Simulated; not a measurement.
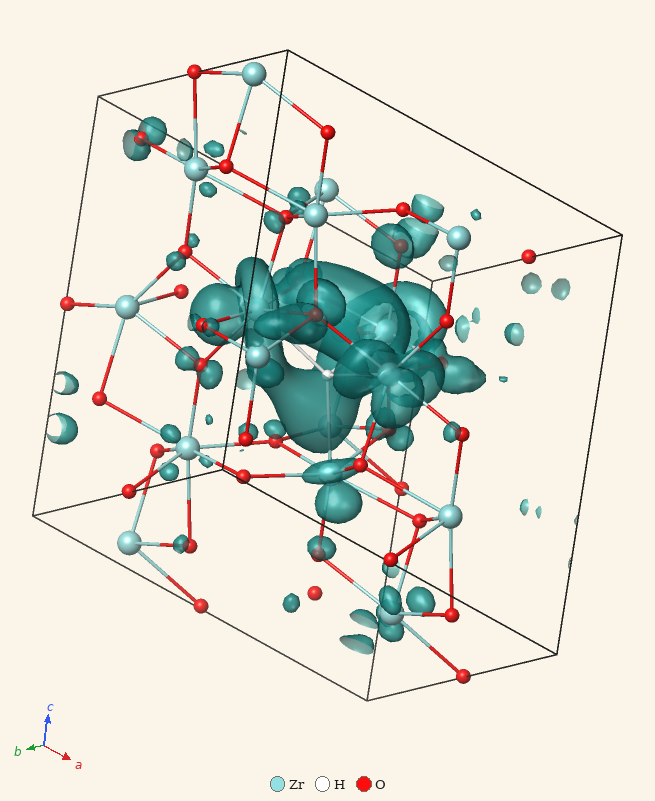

Figure. H on an oxygen site in ZrO2 (48-site supercell, relaxed). Density of the Kohn–Sham states between −0.29 and −0.08 eV from the Fermi level (set midway between the highest filled and lowest empty level), scaled to one electron: teal surface at 0.006 1/Å³, in the supercell (defect at the centre) seen at an oblique angle.

Host space group P2_1/c; k mesh 2×2×2, Gaussian smearing of 0.05 eV; spin-polarised. Periodic copies of the defect are only 8.6 Å apart, so its states may overlap. The defect started at one place with small seeded moments; other sites and spin states weren't tried.

All numbers below come from DFT PBE, scalar-relativistic, plane waves, PAW.

In a PAW calculation such maps are meaningful between the atoms, not at the nuclei.

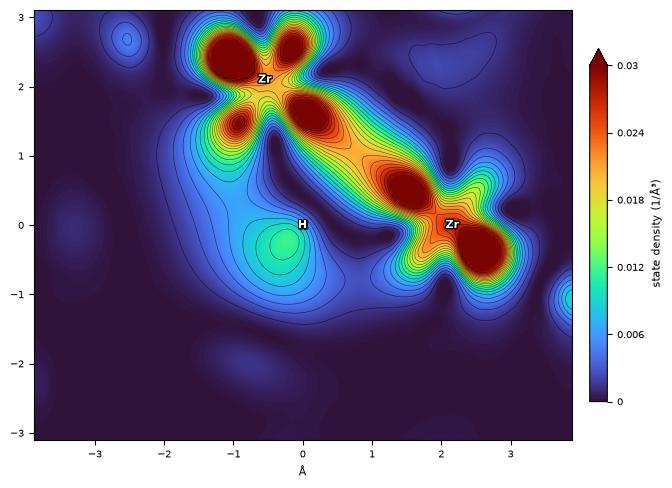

The same field as a map on a plane through the defect site (centre) and two of its neighbours; periodic copies of the defect may show near the edges.

Describe this state.

Answer. The state is localised: about 70 % of it stands above the even share that like atoms far from the site hold, and about 70 % lies on the 13 atoms within 3.0 Å of the site, out of 48. The largest shares are on two Zr atoms 2.2 Å from the site (30 % together), the H atom at the site (10 %), one Zr atom 2.4 Å from the site (10 %) and one O atom 2.6 Å from the site (under 10 %). Shares are sums over atomic cells sized by the Bader volumes. Projected on a minimal set of atomic orbitals, a measure other than the cells, its character is Zr 4d (80 %) and O 2p (15 %). The window holds 1 spin-orbital, filled, all of one spin. The perfect supercell's gap on this k mesh is 3.7 eV (semilocal functionals narrow gaps, and a coarse mesh can miss the band edges).

Run times: 120 s (state densities), 15 s (perfect supercell) and 3.6 min (neutral defect), on 4 threads of Intel(R) Xeon(R) Platinum 8259CL CPU @ 2.50GHz (Skylake/Cascade Lake) (shared host).
